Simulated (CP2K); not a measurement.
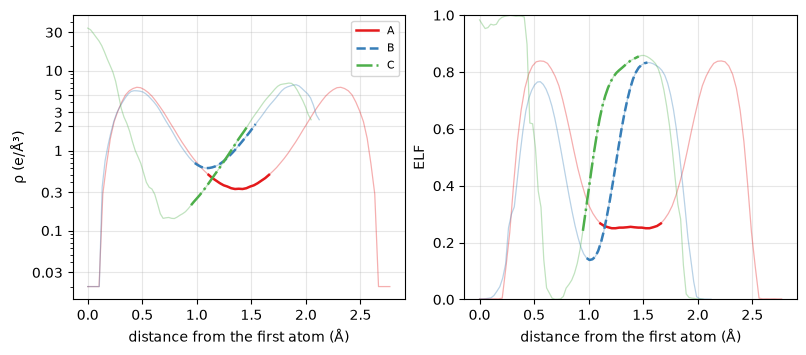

Figure 1: LiMoO2. Valence pseudo-density and ELF along straight lines between neighbouring atoms. Thin, pale parts lie inside the atomic spheres.

Space group R-3m; a cell that goes back to a database of computed crystals (as listed there, or changed since), not necessarily the ambient phase; computed pressure about 7 GPa in this cell.

These are results of Kohn-Sham DFT of a periodic cell, PBE, GTH-PBE with UZH-TZVP basis (CP2K 2026.2), not measurements.

In a pseudopotential calculation such maps are meaningful between the atoms, not at the nuclei.

Which curve belongs to which contact (Li–O, Mo–Mo and Mo–O)? The first atom named is at distance zero.

Answer. Curve A: Mo–Mo (2.77 Å): the density is about 0.33 e/Å³ at the midpoint; the ELF is about 0.25 at the midpoint: no localised pair shows between them. Curve B: Mo–O (2.12 Å): ρ at the midpoint is about 0.61 e/Å³; the ELF peaks at about 0.85 in the valence shell of O, 0.6 Å from its nucleus, and is about 0.15 at the midpoint; no localised pair shows between them. Curve C: Li–O (2.05 Å): the density is about 0.28 e/Å³ at the midpoint; the ELF peaks at about 0.85 in the valence shell of O, 0.6 Å from its nucleus, and falls to about 0 next to Li; a largely ionic contact.

The PBE single point behind this (4 atoms in its input) took 6.3 min of wall time on one thread of AMD EPYC 9R45 (Zen 5). Launch command: `OMP_NUM_THREADS=1 cp2k.psmp -i limoo2_scf.inp -o limoo2_scf.out`. The host was shared, so the time is rough.
